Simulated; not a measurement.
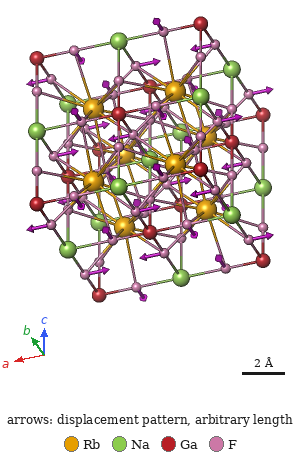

The lowest optical mode of crystalline Rb2NaGaF6, space group Fm-3m (No. 225), at the zone centre. The purple arrows are the displacements of the atoms (eigenvector over the root of the mass), of arbitrary overall length and sign. A ball-and-stick model of the conventional cell (4 times the calculation's cell), seen from a free direction. Lengths and directions refer to the drawn axes.

Theory: DFT PBEsol, scalar-relativistic, plane waves, PAW. Settings: plane-wave cutoff 420 eV; k-point mesh 6 × 6 × 6; occupations gaussian; smearing width 0.05 eV; no spin polarisation.

Frequencies are those without the non-analytic (LO–TO) term.

Is this crystal at a minimum with respect to the drawn distortion?

Yes: this softest mode has a real frequency, and so have all others here. That speaks for this wave vector alone: the rest of the zone isn't judged here. This is the T₁g mode (triply degenerate; one member of the set is drawn) at 10.1 meV, the lowest optical level, silent by symmetry (neither infrared- nor Raman-active). The Rb and Na and Ga atoms stay at rest; atoms of one kind move against one another, with no net shift of their sublattice.

Run time: the PBEsol phonon run behind this needed 2.9 min (wall time) on 2 threads of Intel Xeon at 2.5 GHz (Skylake/Cascade Lake), with a peak memory of 0.71 GiB. Command: `dft run input.yaml --threads 2 --pin off --max-ram 5120MiB --backend cpu --events-out ev --progress --plain --runs-dir out`. The host was shared, and the program was a development build.
